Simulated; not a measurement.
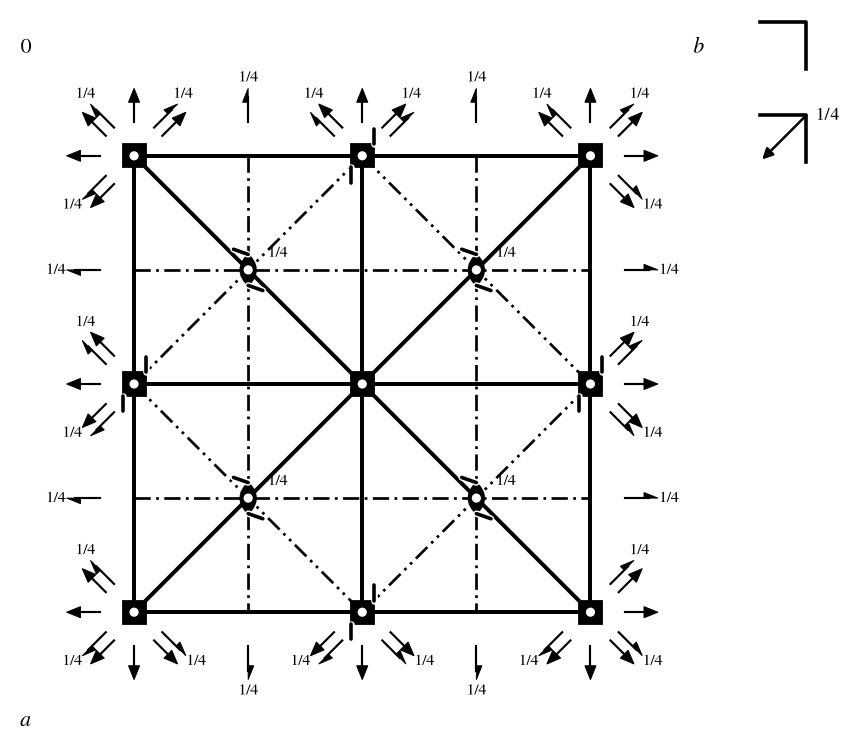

Symmetry elements of a space group, projected down c, computed from the operations of a computed or model structure of composition Na4I2O.

Graphical symbols as in the International Tables (origin upper left, heights as fractions; handed screw axes are marked by their printed symbols).

Q: Give the Hermann–Mauguin symbol and number.

A: I4/mmm (No. 139); body-centred tetragonal, point group 4/mmm, 32 general positions a cell.

Q: List the elements shown.

A: 4₂ axes along c at (0, 1/2), (1/2, 0); 4 axes along c at (0, 0), (1/2, 1/2); 2₁ axes along c at (1/4, 1/4), (1/4, 3/4), (3/4, 1/4), (3/4, 3/4); inversion centres at (0, 0), (0, 1/2), (1/4, 1/4; c height 1/4), (1/4, 3/4; c height 1/4), (1/2, 0), (1/2, 1/2), (3/4, 1/4; c height 1/4), (3/4, 3/4; c height 1/4); mirror planes holding c and [1 1 0] or [−1 1 0]; e glide planes holding c and [1 1 0] or [−1 1 0]; mirror planes normal to a, at x = 0, 1/2; n glide planes normal to a, at x = 1/4, 3/4; mirror planes normal to b, at y = 0, 1/2; n glide planes normal to b, at y = 1/4, 3/4; a mirror plane normal to c at height 0; an n glide plane normal to c at height 1/4; 2 axes along [1 1 0] at heights 0, 1/4; 2 axes along [−1 1 0] at heights 0, 1/4; 2 axes along a at height 0; 2 axes along b at height 0; 2₁ axes along [1 1 0] at heights 0, 1/4; 2₁ axes along [−1 1 0] at heights 0, 1/4; 2₁ axes along a at height 1/4; 2₁ axes along b at height 1/4. Heights repeat every half period; positions are (a, b) fractions, modulo 1.

Time and hardware: the PBEsol cell relaxation behind this (7 atoms in its input) took 2.1 min on one thread (processor not recorded). The program was a development build.
